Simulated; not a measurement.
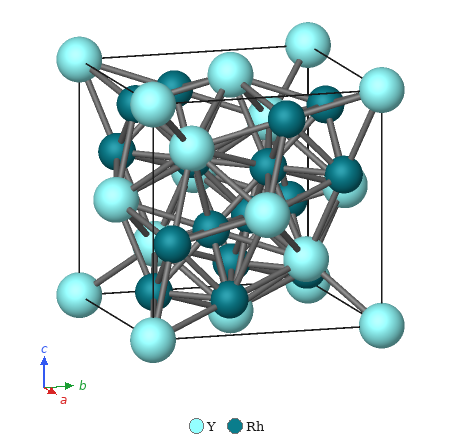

Ball-and-stick drawing of the structure, looking slightly off an axis. The frame is the conventional unit cell; atoms at its boundary are shown with their periodic copies.

Its composition is YRh2. It is face-centred cubic, space group Fd-3m (No. 227). The prototype is cubic Laves phase (C15, MgCu₂ type). It has 24 atoms to the cell (8 Y, 16 Rh). Y bonds to twelve Rh and four Y. Each Rh atom is coordinated by six Y and six Rh. The bonds build a three-dimensional framework.

The cell started as a structure as deposited in the Crystallography Open Database. The geometry was optimised with DFT r2SCAN, scalar-relativistic, plane waves, PAW.

Timing: a run of the r2SCAN cell relaxation behind this (6 atoms in its input) took 93 s of wall time on one thread of Arm Neoverse V1. The host was shared with other jobs. The program was a development build.
